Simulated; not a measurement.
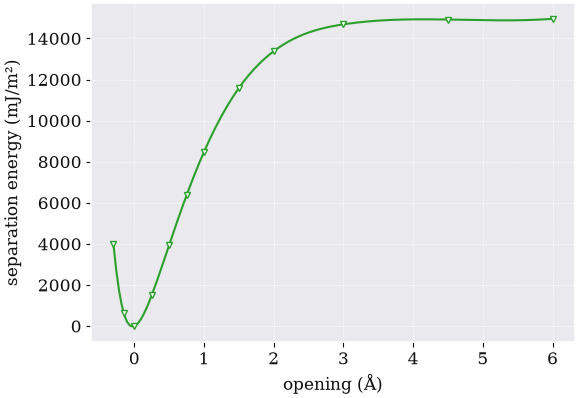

Method: rigid opening of a crystal across a plane by lengthening cell vector c along the normal, one cut a cell, unrelaxed, by plane-wave density functional theory with PAW datasets, free energies less that of the undisturbed cell; scalar-relativistic. Level: LDA, no spin polarisation.

- wave cutoff: 420 eV
- k mesh: 10×10×2
- occupations: Gaussian
- smearing width: 0.05 eV
- k shift: (0, 0, 0) (mesh steps)
- start: as given
- height of the cut: 0 (fraction of cell vector c)

The given structure:
```xyz
12
Lattice="-2.5539 0.0000 0.0000 1.2770 -2.2118 0.0000 0.0000 0.0000 12.6806" Properties=species:S:1:pos:R:3 pbc="T T T"
B     0.0000   -1.4745    2.9044
B     0.0000   -1.4745    7.1312
B     0.0000   -1.4745   11.3581
B    -1.2770   -0.7373    0.7909
B    -1.2770   -0.7373    5.0178
B    -1.2770   -0.7373    9.2447
N     0.0000   -1.4745    1.3216
N     0.0000   -1.4745    5.5485
N     0.0000   -1.4745    9.7753
N    -1.2770   -0.7373   11.8888
N    -1.2770   -0.7373    3.4351
N    -1.2770   -0.7373    7.6619
```

**Figure.** Separation energy against opening for BN, space group P6_3mc (No. 186).

The energy levels off at about 15000 mJ/m², the work of separating the two rigid halves, or 7480 mJ/m² for each new face on average. The energy rises on both sides of the starting structure, which is therefore the lowest of these points. The separation energy is 4003.7 mJ/m² at opening −0.30 Å and 14957.0 mJ/m² at 6.00 Å; the lowest computed point is at opening 0.00 Å (0.0 mJ/m²), and no other minimum shows. The greatest sampled traction is 101 GPa. The opening at greatest traction is 0.5 Å.

Caveats: gap closes along the scan on a mesh chosen for the insulator; no spin polarisation, a magnetic state may lie lower; reference crystal is not relaxed.

Run times: 12 of the runs behind this (LDA single point; inputs of 12 atoms) needed 3.5 to 15 s of wall time each (median 5.1 s), on 2 threads of Arm Neoverse V1. Launch command: `dft run input.yaml --threads 2 --pin off --max-ram 5120MiB --backend cpu --events-out ev --progress --plain --runs-dir out`. The hosts were shared with other jobs. The program was a development build.
